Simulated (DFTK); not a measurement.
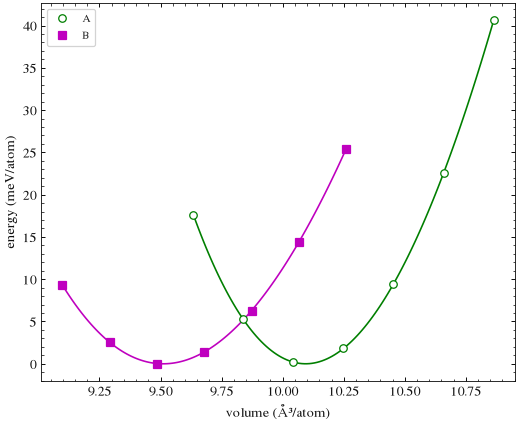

The figure compares two calculations of the energy against volume, each curve from its own zero. The first is for ZrB₂, space group P6/mmm (No. 191).

The cell holds 3 atoms.

Calculation (DFTK 0.8.2): plane-wave DFT, no spin polarisation; energies at scaled volumes of the given cell, shape and fractions fixed, counted from the fit's minimum, third-order Birch-Murnaghan fit. Level: PBEsol.

| setting | value |
| --- | --- |
| k mesh | 10×10×8 |
| occupations | Fermi–Dirac |
| smearing width | 0.05 eV |
| potentials | dojo.nc.sr.pbesol.v0_4_1.standard |
| wave cutoff | 1034 eV |

In the second, Zr is replaced by Mg on all its sites, which gives MgB₂ in the same structure. The second calculation uses wave cutoff 1142.8782 eV.

Which of A and B is the second calculation, and what did the change do?

Answer. B. The equilibrium volume falls from 10.09 to 9.51 Å³/atom (−5.7 %) and the bulk modulus falls from 250 to 155 GPa (−38 %).

For both, limits of the calculation: the atomic fractions, and in a volume scan the shape, are frozen while scaling, which makes layered, chain and framework solids too stiff.

V0 and the bulk modulus come from third-order Birch–Murnaghan fits.

Of two timed runs behind this (PBEsol equation of state; inputs of 3 atoms), the shorter took 18 min of wall time and the longer 33 min, on one thread of AMD EPYC (Zen 3) or Intel Xeon Platinum 8375C (Ice Lake). Launch command: `julia --threads=1 run.jl`. The hosts were shared with other jobs.
